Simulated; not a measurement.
# Al$_{2}$SiO$_{5}$: what the fields show

```xyz
32
Lattice="7.8809 0.0000 0.0000 0.0000 7.9807 0.0000 0.0000 0.0000 5.6129" Properties=species:S:1:pos:R:3 pbc="T T T"
Al    0.0000    0.0000    1.3561
Al    3.9404    3.9904    1.4504
Al    0.0000    0.0000    4.2568
Al    3.9404    3.9904    4.1625
Al    6.8619    2.8780    0.0000
Al    1.0190    5.1027    0.0000
Al    2.9214    1.1124    2.8065
Al    4.9594    6.8684    2.8065
Si    1.9373    2.0149    0.0000
Si    5.9435    5.9658    0.0000
Si    5.8778    1.9755    2.8065
Si    2.0031    6.0052    2.8065
O     0.5998    6.8875    0.0000
O     7.2810    1.0932    0.0000
O     4.5402    5.0835    2.8065
O     3.3406    2.8972    2.8065
O     0.5986    6.8924    2.8065
O     7.2822    1.0883    2.8065
O     4.5391    5.0787    0.0000
O     3.3418    2.9020    0.0000
O     0.8087    3.1972    0.0000
O     7.0722    4.7835    0.0000
O     4.7491    0.7931    2.8065
O     3.1318    7.1876    2.8065
O     1.8192    1.0732    1.3446
O     6.0616    6.9075    1.3446
O     5.7596    2.9172    1.4618
O     2.1212    5.0635    1.4618
O     6.0616    6.9075    4.2683
O     1.8192    1.0732    4.2683
O     2.1212    5.0635    4.1511
O     5.7596    2.9172    4.1511
```

Space group Pnnm.

Theory: DFT PBE, scalar-relativistic, plane waves, PAW.

The density is the valence pseudo-density of a PAW calculation; it isn't the true density close to the nuclei.

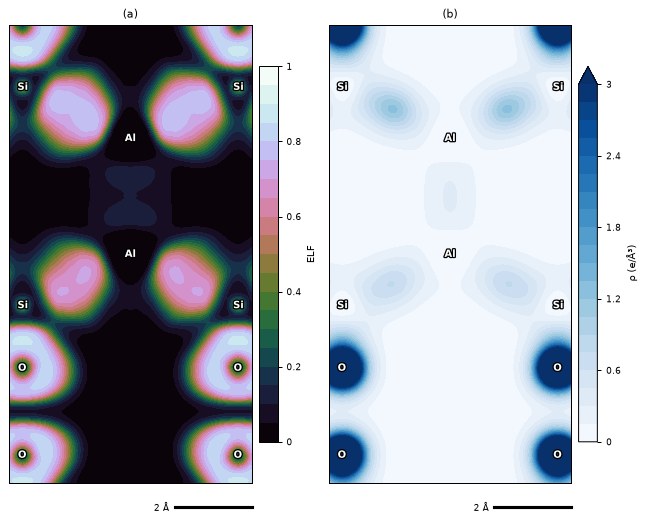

Figure 1. (a) ELF; (b) valence charge density (pseudo) on the (11̄0) plane of the conventional cell.

Read the bonding off the picture.

Answer. Atoms in the plane: Al, Si and O. Atoms just off the plane (O, 0.7 Å away) can leave unmarked features too. Si–O (1.63 Å): ρ at the midpoint is about 1.2 e/Å³; the ELF peaks at about 0.85 between the atoms (a shared but strongly polarised pair). The density dies away to nearly zero in the voids. The ELF also peaks beside O, away from the bonds: lone-pair regions.

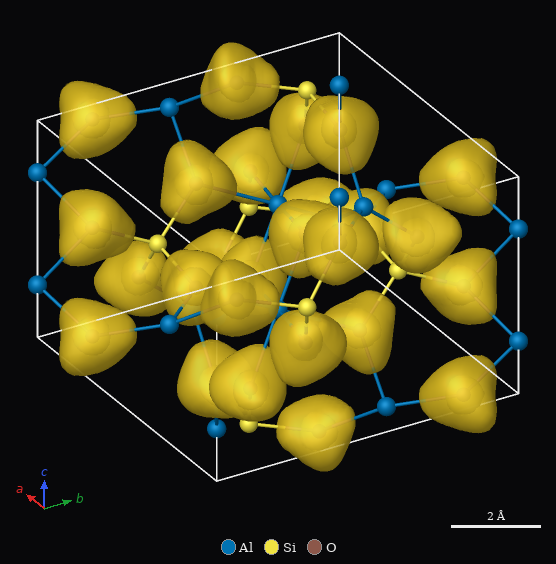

Figure 2. Isosurface of the ELF at 0.75 (yellow), seen at an oblique angle. Only the valence region is drawn (cores and ρ < 0.01 e/Å³ removed). Sticks mark near contacts.

Describe the localisation domains.

Answer. The ELF exceeds this value in 20 regions on O in which the atom's valence shell and bonds are merged, counted in one cell of 32 atoms. Regions shared between cells count once. Along the contacts the grid gives the following. Al–O (1.83 Å): the ELF peaks at about 0.85 in the valence shell of O, 0.7 Å from its nucleus, and is about 0.85 at the midpoint.

Metal or insulator at this level of theory?

Answer. It is gapped, with a Kohn–Sham gap of 4.9 eV at the computed k-points, an upper bound to the gap of this method.

The PBE cell relaxation behind this (32 atoms in its input) took 28 s of wall time on 8 threads of Intel Xeon 6975P-C (Granite Rapids), with a peak memory of 2.4 GiB. The command was `dft run input.yaml --threads 8 --pin off --max-ram 22528MiB --backend cpu --events-out ev --progress --plain --runs-dir out`. The host was shared, so the time is rough. The program was a development build.
